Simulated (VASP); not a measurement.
InSe (space group P-6m2, No. 187). Coordinates: a cell listed in the Materials Project, as set up for an electronic-structure calculation.

```cif
data_structure
_symmetry_space_group_name_H-M 'P 1'
_symmetry_Int_Tables_number 1
_cell_length_a 4.0473
_cell_length_b 4.0473
_cell_length_c 18.0521
_cell_angle_alpha 90.000
_cell_angle_beta 90.000
_cell_angle_gamma 120.000
_cell_volume 256.09
loop_
_atom_site_label
_atom_site_type_symbol
_atom_site_fract_x
_atom_site_fract_y
_atom_site_fract_z
_atom_site_occupancy
In1 In 0.33333 0.66667 0.07739 1
In2 In 0.33333 0.66667 0.92261 1
In3 In 0.00000 0.00000 0.42261 1
In4 In 0.00000 0.00000 0.57739 1
Se1 Se 0.33333 0.66667 0.35298 1
Se2 Se 0.33333 0.66667 0.64702 1
Se3 Se 0.66667 0.33333 0.14700 1
Se4 Se 0.66667 0.33333 0.85300 1
```

Describe the stacking along c, with columns A (0, 0), B (1/3, 2/3), C (2/3, 1/3) of the hexagonal mesh.

In(B) – Se(C) – Se(B) – In(A) – In(A) – Se(B) – Se(C) – In(B) (eight layers in 18.05 Å).

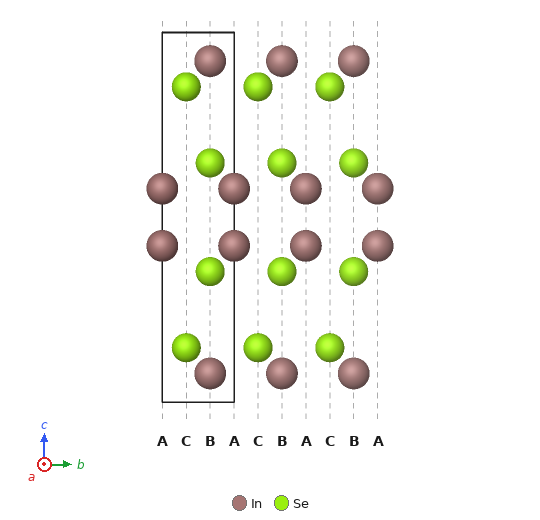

Projection along an edge of the hexagonal mesh, stacking direction c upwards. The dashed lines mark the three columns A (0, 0), B (1/3, 2/3) and C (2/3, 1/3). The sequence starts with the first layer at or above the cell's origin.

Timing: the PBE single point behind this (8 atoms in its input) needed 3.9 min of wall time on one MPI rank of Intel Xeon 6975P-C (Granite Rapids). The command was `mpirun -np 1 vasp_std > vasp.out`. The host was shared with other jobs.
